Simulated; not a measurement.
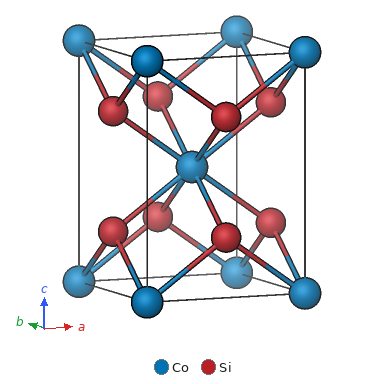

System: CoSi₂, space group Fm-3m (No. 225). The picture shows the cell.

The given structure:
```
CELL_PARAMETERS angstrom
2.67994 2.67994 0.00000
-2.67994 2.67994 0.00000
0.00000 0.00000 5.35988
ATOMIC_POSITIONS crystal
Co 0.00000 0.00000 0.00000
Co 0.50000 0.50000 0.50000
Si 0.00000 0.50000 0.75000
Si 0.50000 0.00000 0.75000
Si 0.50000 0.00000 0.25000
Si 0.00000 0.50000 0.25000
```

One of the inputs:
```
crystal:
  lattice:
    - [2.6799390604, 2.6799390604, 0.0]
    - [-2.6799390604, 2.6799390604, 0.0]
    - [0.0, 0.0, 5.3598781208]
  atoms:
    - { symbol: Co, position: [0.0, 0.0, 0.0] }
    - { symbol: Co, position: [0.5, 0.5, 0.5] }
    - { symbol: Si, position: [0.0, 0.5, 0.75] }
    - { symbol: Si, position: [0.5, 0.0, 0.75] }
    - { symbol: Si, position: [0.5, 0.0, 0.25] }
    - { symbol: Si, position: [0.0, 0.5, 0.25] }
basis:
  ecutwfc: 420
kpoints:
  mp_grid: { grid: [10, 10, 8] }
hamiltonian:
  xc: pbe
scf:
  occupations: { method: gaussian, width: 0.1 }
output:
  forces: true
  stress: true
  eigenvalues: true
```

Command:
```bash
dft run input.yaml --threads 1 --pin off --max-ram 2560MiB --backend cpu --events-out ev --progress --plain --runs-dir out
```

Computed with an electronic-structure code: energy, stress and cell of a relaxed crystal along a series of strains, atoms and what the cell freedom names relaxed within the symmetry; stress is positive in compression; plane waves with PAW datasets, Γ-centred k mesh; energies extrapolated to zero smearing. Level: PBE, no spin polarisation.

wave cutoff 420 eV; k mesh 10×10×8; occupations Gaussian; smearing width 0.1 eV; strain kind uniaxial along c; cell freedom lengths a and b free, angles held.

What does the calculation give for the energy change, stress zz and volume change against strain? The strain takes the values −4.5, −3.0, −1.5, 0.0, 1.5, 3.0, 4.5 %.

The energy rises on both sides of the starting structure, which is therefore the lowest of these points. The energy change is 13.02 meV/atom at strain −4.5 % and 9.14 meV/atom at 4.5 %; the lowest computed point is at strain 0.0 % (0.00 meV/atom), in a single well. The stress zz falls from 7.18 GPa at strain −4.5 % to −5.05 GPa at 4.5 %, and changes sign near 0.1 %. The volume change rises from −1.14 % at strain −4.5 % to 1.08 % at 4.5 %. The solid is metallic at every point.

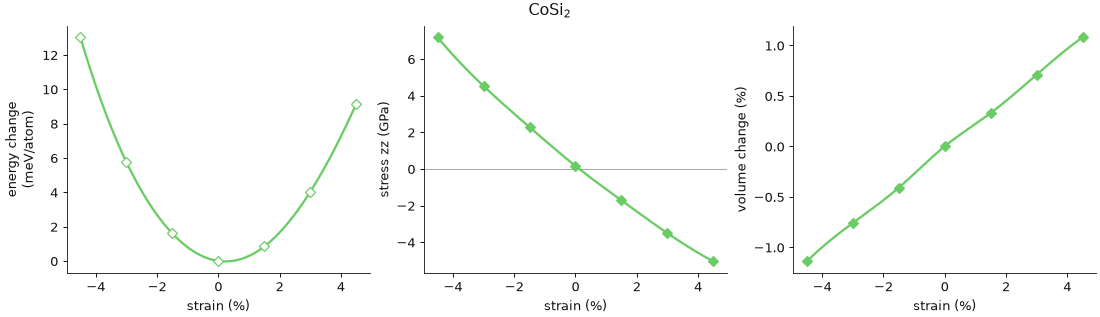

Caveats: given cell holds a small stress on this mesh; no spin polarisation, a magnetic state may lie lower.

Wall time of the runs with 6 atoms in the input: PBE single point, 13 s on one thread of Arm Neoverse V2; PBE cell relaxation (6 runs), 2.6 to 3.3 min each on one thread of Intel Xeon at 2.5 GHz (Skylake/Cascade Lake). Each time covers all that its run computed. The hosts were shared with other jobs. The program was a development build.
